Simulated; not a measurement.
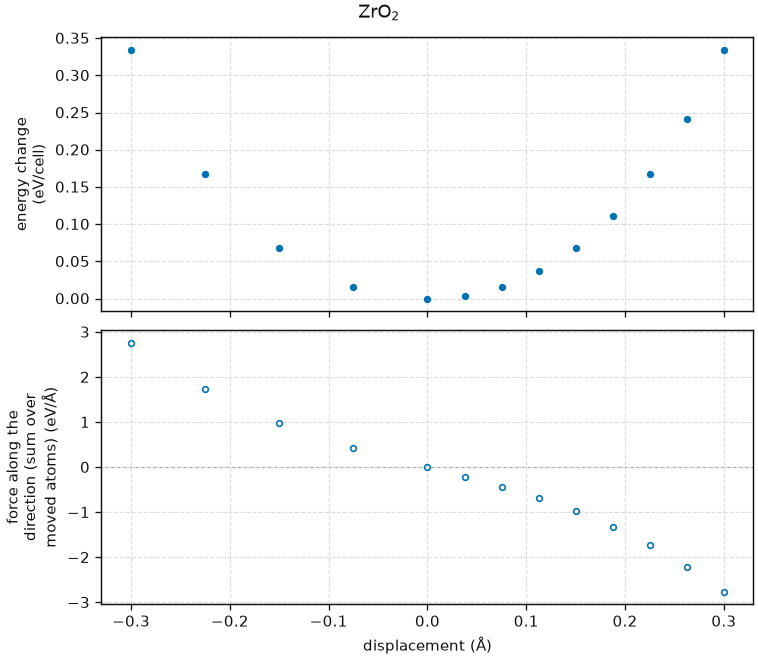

Plotted: energy change and force along the direction (sum over moved atoms) against displacement for ZrO₂, space group Fm-3m (No. 225).

Cell as given: a = 3.585 Å, b = 3.585 Å, c = 3.585 Å, α = 60.00°, β = 60.00°, γ = 60.00°; 3 atoms.

How it was computed, with an electronic-structure code: all atoms of one element of a crystal moved along a line, all else fixed, by plane-wave density functional theory with PAW datasets, free energies less that of the undisturbed cell; scalar-relativistic. Level: PBE, no spin polarisation.

- wave cutoff: 420 eV
- k mesh: 8×8×8
- occupations: Gaussian
- smearing width: 0.05 eV
- k shift: (0, 0, 0) (mesh steps)
- start: as given
- moved element: Zr
- direction: (0, −0.7071, −0.7071) (Cartesian unit vector)

The points at displacement −0.225, −0.075, 0.15 and 0.3 follow from computed ones by symmetry.

Tabulate the plotted points.

| displacement (Å) | energy change (eV/cell) | force along the direction (sum over moved atoms) (eV/Å) |
| --- | --- | --- |
| −0.3000 | 0.3343 | 2.76 |
| −0.2250 | 0.1677 | 1.73 |
| −0.1500 | 0.0675 | 0.98 |
| −0.0750 | 0.0157 | 0.43 |
| 0.0000 | 0.0000 | 0.00 |
| 0.0375 | 0.0039 | −0.21 |
| 0.0750 | 0.0157 | −0.43 |
| 0.1125 | 0.0365 | −0.68 |
| 0.1500 | 0.0675 | −0.98 |
| 0.1875 | 0.1105 | −1.33 |
| 0.2250 | 0.1677 | −1.73 |
| 0.2625 | 0.2414 | −2.21 |
| 0.3000 | 0.3343 | −2.76 |

Note: reference crystal is not relaxed.

Run times: 9 of the runs behind this (PBE single point; inputs of 3 atoms) took 1.2 to 6.2 s of wall time each (median 4.6 s), on one thread of Intel Xeon at 2.7 GHz. Launch command: `dft run input.yaml --threads 1 --pin off --max-ram 2560MiB --backend cpu --events-out ev --progress --plain --runs-dir out`. The hosts were shared with other jobs. The program was a development build.
